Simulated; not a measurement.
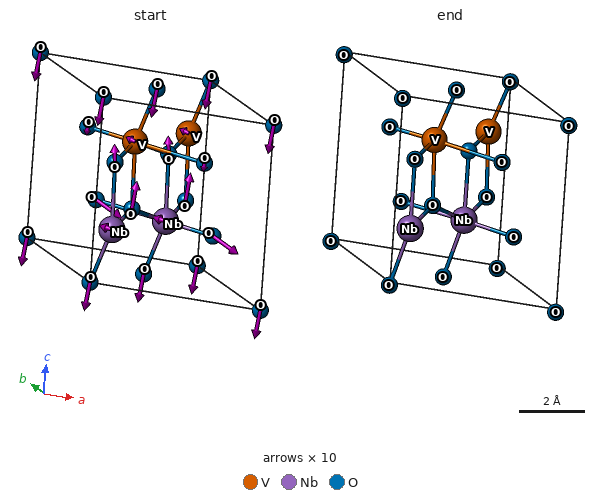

The structure of a crystal of NbVO$_{5}$ (set up in Cm) before (left) and after (right) a relaxation, at one scale. The purple arrows give the displacements (the part carried along by the change of the cell is left out), magnified 10 times.

Style: ball-and-stick. Shown: the cell of the calculation, slightly off an axis.

Case: 2 of 4 Nb sites taken by V, cell and atoms relaxed.

The calculation used DFT PBEsol, scalar-relativistic, plane waves, PAW.

The input:
```yaml
crystal:
  lattice:
    - [-0.0447460078, -3.6805285403, 4.1646470564]
    - [0.0447460078, -3.6805285403, -4.1646470564]
    - [6.0831539968, 1.8402642701, 0.0173539091]
  atoms:
    - { symbol: V, position: [0.8832137007, 0.9692184478, 0.704864297], spin: 2.0 }
    - { symbol: V, position: [0.3832137007, 0.4692184478, 0.704864297], spin: 2.0 }
    - { symbol: Nb, position: [0.1167862993, 0.0307815522, 0.295135703] }
    - { symbol: Nb, position: [0.6167862993, 0.5307815522, 0.295135703] }
    - { symbol: O, position: [0.6802695866, 0.1723213867, 0.7051819466] }
    - { symbol: O, position: [0.1802695866, 0.6723213867, 0.7051819466] }
    - { symbol: O, position: [0.3197304134, 0.8276786133, 0.2948180534] }
    - { symbol: O, position: [0.8197304134, 0.3276786133, 0.2948180534] }
    - { symbol: O, position: [0.0, 1.0, 0.0] }
    - { symbol: O, position: [0.5, 0.5, 0.0] }
    - { symbol: O, position: [0.3434619637, 0.3397467173, 0.366417362] }
    - { symbol: O, position: [0.8434619637, 0.8397467173, 0.366417362] }
    - { symbol: O, position: [0.6565380363, 0.6602532827, 0.633582638] }
    - { symbol: O, position: [0.1565380363, 0.1602532827, 0.633582638] }
basis:
  ecutwfc: 420
kpoints:
  mp_grid: { grid: [6, 6, 6] }
hamiltonian:
  xc: pbesol
scf:
  occupations: { method: gaussian, width: 0.02 }
output:
  forces: true
  stress: true
  eigenvalues: true
  populations: true
  write_density: true
  write_potential: true
  elf: true
  volumetric_format: npy
magnetization:
  spin_polarized: true
relax:
  adjacent_minimum: "off"
  f_tol: 0.015
  max_steps: 60
  cell: { stress_tol: 0.15 }
```

Launched with:
```bash
dft run input.yaml --threads 2 --pin off --max-ram 5120MiB --backend cpu --events-out ev --progress --plain --runs-dir out
```

### Summarise the run.

The run was cut off at its time limit before it had confirmed the relaxation, so the last structure need not be the relaxed one. The largest moves relative to the cell, 0.10 Å, are those of O7 and O8. O8 goes along [2 −3 −1]. By element the largest moves are O 0.10 Å, Nb 0.05 Å, V 0.04 Å. Cell: a = b 5.558 → 5.456 Å (−1.8 %), c 6.355 → 6.406 Å (+0.8 %), β 101.4° → 101.8°, γ 97.1° → 94.6°. Volume −2.4 %. Near-neighbour distances that change, for instance: Nb3–O8 2.474 → 2.235 Å, V1–O5 1.691 → 1.590 Å, Nb3–O9 1.828 → 1.924 Å, Nb3–O7 1.691 → 1.776 Å. Bond angles that change, for instance: O10–Nb4–O13 158.4° → 162.4°, O8–Nb4–O10 100.8° → 97.0°, V2–O10–Nb4 180.0° → 176.2°. The space group stays Cm (No. 8). After 6 geometry steps the energy has fallen by 90.3 meV per atom. The largest force component goes from 4.1 to 0.019 eV/Å. Pressure: 1.07 GPa at the start and −0.02 GPa at the end. The program noted that the starting moments weren't kept.

A run of the PBEsol cell relaxation behind this (14 atoms in its input) was stopped at its time limit after 8.4 min of wall time on 2 threads of AMD EPYC 9R45 (Zen 5), with a peak memory of 2.1 GiB. The host was shared, and the program was a development build.
